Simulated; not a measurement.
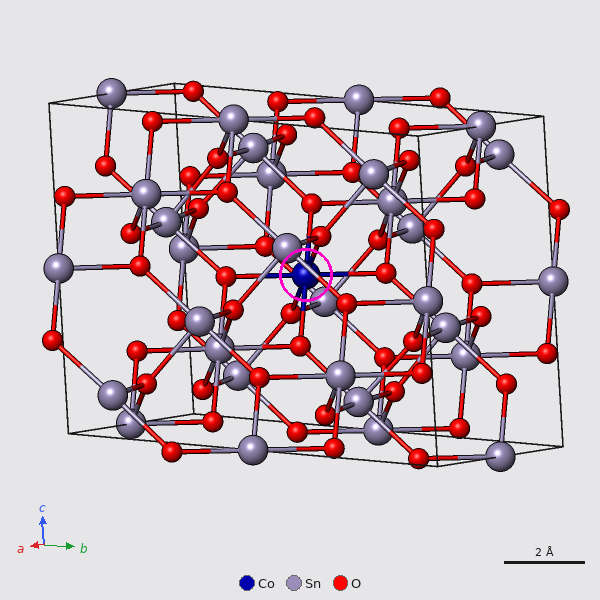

Structure drawing (ball-and-stick), viewed from a general direction. The supercell is outlined; an atom on or near a face, edge or corner is repeated at each equivalent position. The host is SnO2, in a cell of 48 sites, and the cell carries a charge of -1. A ring marks the defect's site.

**Where does the cell differ from the host, and how?**

Cobalt on a tin site (a substitutional impurity). It is bonded to six O in a distorted octahedral arrangement at about 2.0 Å.

Computational set-up: DFT PBE, scalar-relativistic, plane waves, PAW, plane waves up to 420 eV, k-grid 2×2×2, Gaussian smearing of 0.01 eV, collinear spins.

**Is the defect magnetic?**

Yes, 4.0 μB in the cell.

The atoms were relaxed in the host's cell with DFT PBE, scalar-relativistic, plane waves, PAW.

Time and hardware: a run of the PBE relaxation behind this (48 atoms in its input) needed 4.8 min on 4 threads of Arm Neoverse V1, with a peak memory of 3.3 GiB. The machine was shared with other jobs. The program was a development build.
